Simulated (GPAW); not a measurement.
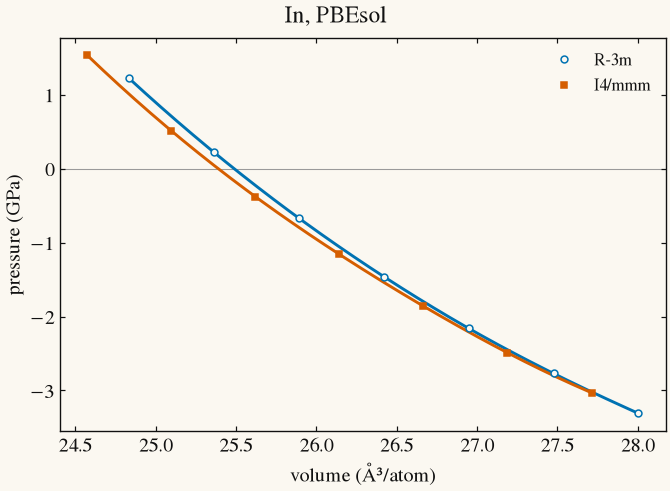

The plot gives the computed pressure against volume, with one curve for each structure, for In.

How it was computed, with GPAW 26.7.0: PAW DFT in plane waves, on a grid or in atomic orbitals, no spin polarisation; energies at scaled volumes of the given cell, shape and fractions fixed, counted from the fit's minimum, third-order Birch-Murnaghan fit. Level: PBEsol.

| setting | value |
| --- | --- |
| k mesh | 9×9×9 |
| occupations | Fermi–Dirac |
| smearing width | 0.05 eV |
| potentials | PAW data sets made by gpaw setup for the functional |
| wave cutoff | 600 eV |

Give the values behind the plot as a table.

R-3m:
| volume (Å³/atom) | pressure (GPa) |
| --- | --- |
| 24.83 | 1.22 |
| 25.36 | 0.22 |
| 25.89 | −0.67 |
| 26.42 | −1.46 |
| 26.95 | −2.16 |
| 27.48 | −2.77 |
| 28.00 | −3.31 |

I4/mmm:
| volume (Å³/atom) | pressure (GPa) |
| --- | --- |
| 24.57 | 1.53 |
| 25.10 | 0.51 |
| 25.62 | −0.38 |
| 26.14 | −1.16 |
| 26.67 | −1.86 |
| 27.19 | −2.49 |
| 27.71 | −3.03 |

Note: the atomic fractions, and in a volume scan the shape, are frozen while scaling, which makes layered, chain and framework solids too stiff.

Run times: of two timed runs behind this (PBEsol equation of state), the shorter took 76 s of wall time and the longer 17 min, on 1 to 4 threads or MPI ranks of Arm Neoverse V1 or Arm Neoverse V2. The hosts were shared with other jobs.
